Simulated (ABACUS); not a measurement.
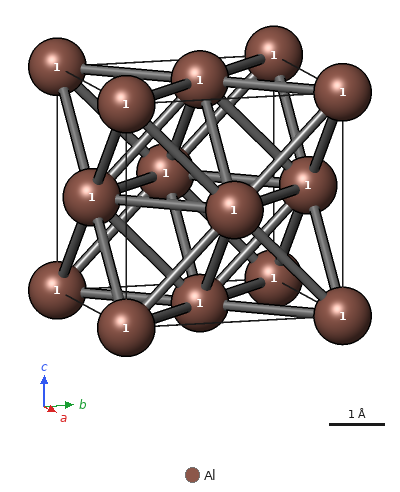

The input geometry (ball-and-stick view of the cell 4 times as large as that of the calculation, set on its symmetry axes, seen slightly off an axis; atoms are numbered from 1 in the order of the input).

Run report: Al, single-point calculation at one volume of an equation of state

Al (Fm-3m, 1 atom in the cell), computed with Kohn-Sham DFT of a periodic cell, PBE, PseudoDojo NC SR 0.4.1 PBE standard, no spin polarisation (ABACUS 3.10.1).

The structure derives from an entry of the Crystallography Open Database. It belongs to a series of runs on one base structure; here: volume scaled by 1.06.

### The program's output
```
ABACUS v3.10.1

               Atomic-orbital Based Ab-initio Computation at UStc

 ------------------------------------------------------------------------------------

 READING GENERAL INFORMATION
                           global_out_dir = OUT.Al/
                           global_in_card = INPUT
                               pseudo_dir = ./
                              orbital_dir = ./
                                    DSIZE = 4
                                    GSIZE = 1

 READING UNITCELL INFORMATION
                                    ntype = 1
                  lattice constant (Bohr) = 1.88973
              lattice constant (Angstrom) = 1

 READING ATOM TYPE 1
                               atom label = Al
                      L=0, number of zeta = 2
                      L=1, number of zeta = 2
                      L=2, number of zeta = 1
             number of atom for this type = 1

                        TOTAL ATOM NUMBER = 1
DIRECT COORDINATES
    atom                   x                   y                   z     mag                  vx                  vy                  vz
taud_Al1            0.0000000000        0.0000000000        0.0000000000  0.0000        0.0000000000        0.0000000000        0.0000000000

                          Volume (Bohr^3) = 118.763
                             Volume (A^3) = 17.5989

 Lattice vectors: (Cartesian coordinate: in unit of a_0)
                   +0            +2.06452            +2.06452
             +2.06452                  +0            +2.06452
             +2.06452            +2.06452                  +0
 Reciprocal vectors: (Cartesian coordinate: in unit of 2 pi/a_0)
            -0.242187           +0.242187           +0.242187
            +0.242187           -0.242187           +0.242187
            +0.242187           +0.242187           -0.242187
 The esolver type has been set to : ksdft_lcao

                PAO radial cut off (Bohr) = 10

 Read in pseudopotential file is Al.upf
                     pseudopotential type = NC
          exchange-correlation functional = PBE
                 nonlocal core correction = 1
                        valence electrons = 3
                                     lmax = 2
                           number of zeta = 2
                     number of projectors = 6
                           L of projector = 0
                           L of projector = 0
                           L of projector = 1
                           L of projector = 1
                           L of projector = 2
                           L of projector = 2
     initial pseudo atomic orbital number = 4

 SETUP THE ELECTRONS NUMBER
            electron number of element Al = 3
      total electron number of element Al = 3
            AUTOSET number of electrons:  = 3
                           occupied bands = 2
                                   NLOCAL = 13
                                   NBANDS = 6
                                   NBANDS = 6
                                   NLOCAL = 13

 SETUP THE PLANE WAVE BASIS
 energy cutoff for charge/potential (unit:Ry) = 400
            fft grid for charge/potential = [ 36, 36, 36 ]
                        fft grid division = [ 3, 3, 3 ]
        big fft grid for charge/potential = [ 12, 12, 12 ]
                                     nbxx = 432
                                     nrxx = 11664

 SETUP PLANE WAVES FOR CHARGE/POTENTIAL
                    number of plane waves = 16145
                         number of sticks = 847

 PARALLEL PW FOR CHARGE/POTENTIAL
     PROC   COLUMNS(POT)             PW
        1            211           4035
        2            212           4037
        3            212           4036
        4            212           4037
 --------------- sum -------------------
        4            847          16145
                            number of |g| = 207
                                  max |g| = 36.1313
                                  min |g| = 0.175964

----------- Double Check Mixing Parameters Begin ------------
mixing_type: broyden
mixing_beta: 0.7
mixing_gg0: 1
mixing_gg0_min: 0.1
mixing_ndim: 8
----------- Double Check Mixing Parameters End ------------

 LATTICE VECTORS: (CARTESIAN COORDINATE: IN UNIT OF A0)
                   +0            +2.06452            +2.06452
             +2.06452                  +0            +2.06452
             +2.06452            +2.06452                  +0
                       right hand lattice = 1
                                   NORM_A = 2.91967
                                   NORM_B = 2.91967
                                   NORM_C = 2.91967
                           ALPHA (DEGREE) = 60
                           BETA  (DEGREE) = 60
                           GAMMA (DEGREE) = 60

 The lattice vectors have been changed (STRU_SIMPLE.cif)

(for optimal symmetric configuration:)
                             BRAVAIS TYPE = 3
                     BRAVAIS LATTICE NAME = 03. Cubic F (face-centered)
                                    ibrav = 3
                                    IBRAV = 3
                                  BRAVAIS = FACE CENTERED CUBIC
                       LATTICE CONSTANT A = 4.12903
Original cell was already a primitive cell.
                        ROTATION MATRICES = 48
              PURE POINT GROUP OPERATIONS = 48
                   SPACE GROUP OPERATIONS = 48
                              POINT GROUP = O_h
               POINT GROUP IN SPACE GROUP = O_h

 SETUP K-POINTS
                                    nspin = 1
                   Input type of k points = Monkhorst-Pack(Gamma)
                                   nkstot = 1331
                       right hand lattice = 1
(for reciprocal lattice: )
                             BRAVAIS TYPE = 2
                     BRAVAIS LATTICE NAME = 02. Cubic I (body-centered)
                                    ibrav = 2
                       right hand lattice = 1
(for k-lattice: )
                             BRAVAIS TYPE = 2
                     BRAVAIS LATTICE NAME = 02. Cubic I (body-centered)
                                    ibrav = 2
                       right hand lattice = 1
                        ROTATION MATRICES = 48
                               nkstot_ibz = 56
K-POINTS REDUCTION ACCORDING TO SYMMETRY
     IBZ    DIRECT_X    DIRECT_Y    DIRECT_Z  WEIGHT  ibz2bz
       1  0.00000000  0.00000000  0.00000000  0.0008       0
       2  0.09090909  0.09090909  0.09090909  0.0060       1
       3  0.18181818  0.18181818  0.18181818  0.0060       2
       4  0.27272727  0.27272727  0.27272727  0.0060       3
       5  0.36363636  0.36363636  0.36363636  0.0060       4
       6  0.45454545  0.45454545  0.45454545  0.0060       5
       7  0.09090909  0.09090909  0.00000000  0.0045      12
       8  0.18181818  0.18181818  0.09090909  0.0180      13
       9  0.27272727  0.27272727  0.18181818  0.0180      14
      10  0.36363636  0.36363636  0.27272727  0.0180      15
      11  0.45454545  0.45454545  0.36363636  0.0180      16
      12 -0.45454545  0.45454545  0.45454545  0.0180      17
      13  0.45454545  0.36363636  0.36363636  0.0180      18
      14  0.36363636  0.27272727  0.27272727  0.0180      19
      15  0.27272727  0.18181818  0.18181818  0.0180      20
      16  0.18181818  0.09090909  0.09090909  0.0090      21
      17  0.18181818  0.18181818  0.00000000  0.0045      24
      18  0.27272727  0.27272727  0.09090909  0.0180      25
      19  0.36363636  0.36363636  0.18181818  0.0180      26
      20  0.45454545  0.45454545  0.27272727  0.0180      27
      21 -0.36363636  0.45454545  0.45454545  0.0180      28
      22 -0.45454545  0.36363636  0.36363636  0.0180      29
      23  0.45454545  0.27272727  0.27272727  0.0180      30
      24  0.36363636  0.18181818  0.18181818  0.0090      31
      25  0.27272727  0.27272727  0.00000000  0.0045      36
      26  0.36363636  0.36363636  0.09090909  0.0180      37
      27  0.45454545  0.45454545  0.18181818  0.0180      38
      28 -0.27272727  0.45454545  0.45454545  0.0180      39
      29 -0.36363636  0.36363636  0.36363636  0.0180      40
      30 -0.45454545  0.27272727  0.27272727  0.0090      41
[... 26 further k points ...]

                               nkstot now = 56
[... K-POINTS DIRECT COORDINATES: 56 rows ...]

           k-point number in this process = 56
       minimum distributed K point number = 56
[... stars of the k points ...]

[... K-POINTS CARTESIAN COORDINATES: 56 rows ...]

[... K-POINTS DIRECT COORDINATES: 56 rows ...]

 SETUP PLANE WAVES FOR WAVE FUNCTIONS
     energy cutoff for wavefunc (unit:Ry) = 100
              fft grid for wave functions = [ 36, 36, 36 ]
                    number of plane waves = 2741
                         number of sticks = 253

 PARALLEL PW FOR WAVE FUNCTIONS
     PROC   COLUMNS(POT)             PW
        1             64            688
        2             63            684
        3             63            685
        4             63            684
 --------------- sum -------------------
        4            253           2741

 SET NONLOCAL PSEUDOPOTENTIAL PROJECTORS
 max number of nonlocal projetors among all species is 6

 -------------------------------------------
 SELF-CONSISTENT
 -------------------------------------------

 SETUP SEARCHING RADIUS FOR PROGRAM TO SEARCH ADJACENT ATOMS
                  longest orb rcut (Bohr) = 8
   longest nonlocal projector rcut (Bohr) = 1.78
                     search radius (Bohr) = 19.6
              searching radius is (Bohr)) = 19.6
         searching radius unit is (Bohr)) = 1.89
                         PeriodicBoundary = 1
                        Radius(unit:lat0) = 10.4
                                   glayer = [ 6, 6, 6 ]
                             glayer_minus = [ 5, 5, 5 ]

Find the coordinate range of the input atom(unit:lat0).
                                  min_tau = [ -20.6, -20.6, -20.6 ]
                                  max_tau = [ 20.6, 20.6, 20.6 ]
                                BoxNumber = [ 11, 11, 11 ]

 SETUP EXTENDED REAL SPACE GRID FOR GRID INTEGRATION
                          real space grid = [ 36, 36, 36 ]
                 big cell numbers in grid = [ 12, 12, 12 ]
             meshcell numbers in big cell = [ 3, 3, 3 ]
                        extended fft grid = [ 22, 22, 22 ]
                dimension of extened grid = [ 57, 57, 57 ]
                            UnitCellTotal = 125
              Atom number in sub-FFT-grid = 1
    Local orbitals number in sub-FFT-grid = 13
                                ParaV.nnr = 12201
                                 init_chg = atomic

 LCAO ALGORITHM --------------- ION=   1  ELEC=   1--------------------------------

 Density error is 0.0991168997873
----------------------------------------------------------
     Energy           Rydberg                 eV
----------------------------------------------------------
 E_KohnSham     -4.6307716567        -63.0048806687
 E_Harris       -4.6116058655        -62.7441167005
 E_Fermi        0.5409951919         7.3606172001
----------------------------------------------------------

 LCAO ALGORITHM --------------- ION=   1  ELEC=   2--------------------------------

 Density error is 0.0339226860969
----------------------------------------------------------
     Energy           Rydberg                 eV
----------------------------------------------------------
 E_KohnSham     -4.6305810558        -63.0022874096
 E_Harris       -4.6229698955        -62.8987322607
 E_Fermi        0.5390864750         7.3346477752
----------------------------------------------------------

 LCAO ALGORITHM --------------- ION=   1  ELEC=   3--------------------------------

 Density error is 0.000826878949151
----------------------------------------------------------
     Energy           Rydberg                 eV
----------------------------------------------------------
 E_KohnSham     -4.6305930402        -63.0024504654
 E_Harris       -4.6304523497        -63.0005362728
 E_Fermi        0.5383379372         7.3244633952
----------------------------------------------------------

 LCAO ALGORITHM --------------- ION=   1  ELEC=   4--------------------------------

 Density error is 7.16404245656e-05
----------------------------------------------------------
     Energy           Rydberg                 eV
----------------------------------------------------------
 E_KohnSham     -4.6305930439        -63.0024505163
 E_Harris       -4.6305813996        -63.0022920870
 E_Fermi        0.5383324782         7.3243891216
----------------------------------------------------------

 LCAO ALGORITHM --------------- ION=   1  ELEC=   5--------------------------------

 Density error is 1.14863467142e-05
----------------------------------------------------------
     Energy           Rydberg                 eV
----------------------------------------------------------
 E_KohnSham     -4.6305930439        -63.0024505155
 E_Harris       -4.6305961965        -63.0024934096
 E_Fermi        0.5383317413         7.3243790959
----------------------------------------------------------

 LCAO ALGORITHM --------------- ION=   1  ELEC=   6--------------------------------

 Density error is 9.63380259003e-07
----------------------------------------------------------
     Energy           Rydberg                 eV
----------------------------------------------------------
 E_KohnSham     -4.6305930438        -63.0024505151
 E_Harris       -4.6305928743        -63.0024482082
 E_Fermi        0.5383321805         7.3243850715
----------------------------------------------------------

 LCAO ALGORITHM --------------- ION=   1  ELEC=   7--------------------------------

 Density error is 2.46271302352e-08
----------------------------------------------------------
     Energy           Rydberg                 eV
----------------------------------------------------------
 E_KohnSham     -4.6305930439        -63.0024505159
 E_KS(sigma->0) -4.6304417671        -63.0003922894
 E_Harris       -4.6305930393        -63.0024504532
 E_band         0.6708198548         9.1269723564
 E_one_elec     2.7847353343         37.8882679685
 E_Hartree      0.0065988567         0.0897820507
 E_xc           -2.1332595981        -29.0244858468
 E_Ewald        -5.2883650832        -71.9518982354
 E_entropy(-TS) -0.0003025536        -0.0041164530
 E_descf        0.0000000000         0.0000000000
 E_exx          0.0000000000         0.0000000000
 E_Fermi        0.5383321741         7.3243849847
----------------------------------------------------------

 charge density convergence is achieved
 final etot is -63.002450516 eV
 EFERMI = 7.3243849847 eV

 STATE ENERGY(eV) AND OCCUPATIONS    NSPIN == 1
 1/56 kpoint (Cartesian) = 0.0000 0.0000 0.0000 (495 pws)
       1       -3.36126     0.00150263
       2        19.5768        0.00000
       3        19.5768        0.00000
       4        19.5768        0.00000
       5        20.7379        0.00000
       6        20.7379        0.00000

 2/56 kpoint (Cartesian) = 0.022017 0.022017 0.022017 (506 pws)
       1       -3.18052      0.0120210
       2        16.8120    4.69677e-85
       3        18.8691        0.00000
       4        18.8691        0.00000
       5        21.7293        0.00000
       6        21.7293        0.00000

 3/56 kpoint (Cartesian) = 0.044034 0.044034 0.044034 (506 pws)
       1       -2.55004      0.0120210
       2        13.2163    8.00484e-54
       3        18.1089        0.00000
       4        18.1089        0.00000
       5        22.2829        0.00000
       6        22.4810        0.00000

 4/56 kpoint (Cartesian) = 0.066051 0.066051 0.066051 (506 pws)
       1       -1.48095      0.0120210
       2        9.83923    1.72289e-24
       3        17.6854        0.00000
       4        17.6854        0.00000
       5        21.1486        0.00000
       6        21.1486        0.00000

 5/56 kpoint (Cartesian) = 0.088068 0.088068 0.088068 (509 pws)
       1     0.00857273      0.0120210
       2        6.81695      0.0120206
       3        17.6345        0.00000
       4        17.6345        0.00000
       5        19.7521        0.00000
       6        19.7521        0.00000

 6/56 kpoint (Cartesian) = 0.11009 0.11009 0.11009 (508 pws)
       1        1.90139      0.0120210
       2        4.17118      0.0120210
       3        17.9245        0.00000
       4        17.9245        0.00000
       5        18.7189        0.00000
       6        18.7189        0.00000

[... levels at 50 further k points ...]

 correction force for each atom along direction 1 is -8.91234e-16
 correction force for each atom along direction 2 is 6.84637e-16
 correction force for each atom along direction 3 is -7.34254e-16
------------------------------------------------------------------------------------------
 TOTAL-FORCE (eV/Angstrom)
------------------------------------------------------------------------------------------
                       Al1         0.0000000000         0.0000000000         0.0000000000
------------------------------------------------------------------------------------------

----------------------------------------------------------------
 TOTAL-STRESS (KBAR)
----------------------------------------------------------------
       -42.3519991192        -0.0000000000        -0.0000000000
        -0.0000000000       -42.3519991192        -0.0000000000
        -0.0000000000         0.0000000000       -42.3519991192
----------------------------------------------------------------
 TOTAL-PRESSURE: -42.351999 KBAR

 --------------------------------------------
 !FINAL_ETOT_IS -63.0024505159109935 eV
 --------------------------------------------
```

The run was set up as follows.

### Input
```
INPUT_PARAMETERS
suffix              Al
calculation         scf
basis_type          lcao
pseudo_dir          ./
orbital_dir         ./
symmetry            1
dft_functional      pbe
ecutwfc             100
pseudo_rcut         10
nspin               1
nbands              6
ks_solver           genelpa
smearing_method     fd
smearing_sigma      0.00367493
scf_thr             1e-07
scf_nmax            100
mixing_type         broyden
mixing_beta         0.7
cal_force           1
cal_stress          1
out_mul             1
```

### File STRU
```
ATOMIC_SPECIES
Al 26.9815 Al.upf

NUMERICAL_ORBITAL
Al_confined-atom_8au_2s2p1d.orb

LATTICE_CONSTANT
1.8897261246

LATTICE_VECTORS
0.0000000000 2.0645171409 2.0645171409
2.0645171409 0.0000000000 2.0645171409
2.0645171409 2.0645171409 0.0000000000

ATOMIC_POSITIONS
Direct

Al
0.0
1
0.0000000000 0.0000000000 0.0000000000 1 1 1
```

### File KPT
```
K_POINTS
0
Gamma
11 11 11 0 0 0
```

Launch command:
```bash
OMP_NUM_THREADS=1 mpirun -np 4 abacus > log
```

### Key numbers

- outcome: converged
- space group (tolerance 0.01 Å): Fm-3m (225)
- electrons treated: 3
- free energy: −63.0025 eV
- Fermi energy: 7.324 eV
- gap on the k-point mesh: none (metallic)
- pressure: −4.24 GPa
- largest force (length of the vector): under 0.001 eV/Å
- hardware: 4 threads of AMD EPYC (Zen 3), 24 GiB of memory available, shared host
- wall time: 2.6 s (CPU time 10 s)
- peak memory: 0.36 GiB

### Notes

Points of doubt noted for this run: home made orbitals.
